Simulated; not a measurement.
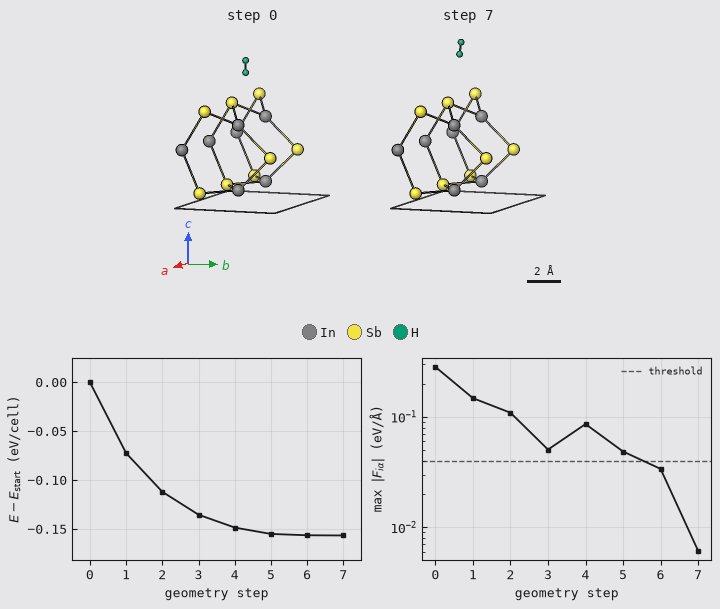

First and last geometry of a constrained relaxation of a slab of composition In₃Sb₃H (cut from the F-43m phase), with the history of the run. A ball-and-stick model of the cell of the calculation, outlined in the plane, without the vacuum, seen slightly off an axis.

Case: 1 H2 a cell, upright, over a bridge Sb-Sb site. The slab is the (1 1 0) face of InSb with H2 on it. 4 atoms are held fixed.

Computed with an electronic-structure code, DFT PBE+D3(BJ), scalar-relativistic, plane waves, PAW.

The input:
```yaml
crystal:
  lattice:
    - [9.258644471, 0.0, 0.0]
    - [0.0, 6.5468502901, 0.0]
    - [0.0, 0.0, 23.3793222355]
  atoms:
    - { symbol: In, position: [0.25, 0.5, 0.3421827168] }
    - { symbol: In, position: [0.75, 0.5, 0.3421827168] }
    - { symbol: Sb, position: [0.5, 0.25, 0.3421827168] }
    - { symbol: Sb, position: [0.0, 0.25, 0.3421827168] }
    - { symbol: In, position: [0.5, 0.0729088956, 0.4541780257] }
    - { symbol: In, position: [0.0, 0.0729088956, 0.4541780257] }
    - { symbol: Sb, position: [0.75, 0.819444985, 0.4301056725] }
    - { symbol: Sb, position: [0.25, 0.819444985, 0.4301056725] }
    - { symbol: In, position: [0.75, 0.4982437878, 0.5134301767] }
    - { symbol: In, position: [0.25, 0.4982437878, 0.5134301767] }
    - { symbol: Sb, position: [0.0, 0.2996445832, 0.5580942502] }
    - { symbol: Sb, position: [0.5, 0.2996445832, 0.5580942502] }
    - { symbol: H, position: [0.25, 1.2996445832, 0.6256753368] }
    - { symbol: H, position: [0.25, 1.2996445832, 0.6577549665] }
basis:
  ecutwfc: 420
kpoints:
  mp_grid: { grid: [2, 3, 1] }
hamiltonian:
  xc: pbe
  dispersion: d3bj
scf:
  occupations: { method: gaussian, width: 0.1 }
output:
  forces: true
  eigenvalues: true
  write_density: true
  write_potential: true
  elf: true
  volumetric_format: npy
relax:
  adjacent_minimum: "off"
  f_tol: 0.04
  max_steps: 100
  constraints: [{ sites: [0, 1, 2, 3] }]
efield:
  axis: 3
  dipole_correction: true
  ramp_width: 0.04
```

Command:
```bash
dft run input.yaml --threads 4 --pin off --max-ram 10240MiB --backend cpu --events-out ev --progress --plain --runs-dir out
```

Q: Read the history and describe the run.

A: It converged. H13 moves most: 1.13 Å along the normal (+c). By element the largest moves are H 1.13 Å, In 0.01 Å. Sb stays in place. The lattice vectors keep their values. The energy falls by 0.157 eV per cell of the calculation in 7 geometry steps. Largest force component: 0.28 eV/Å at the start, 0.0061 eV/Å at the end. Cost: 2.3 min on 4 threads of Intel(R) Xeon(R) 6975P-C (Granite Rapids) (shared host), peak memory 2.5 GiB.

```csv
step,"E − E(0), meV/atom","largest force component, eV/Å"
0,0.00,0.2832
1,-5.17,0.1477
2,-7.99,0.1090
3,-9.67,0.0506
4,-10.61,0.0861
5,-11.07,0.0486
6,-11.17,0.0338
7,-11.18,0.0061
```

Limits of the set-up: the periodic images lie only 6.5 Å apart, so the values are limited by the cell's size.
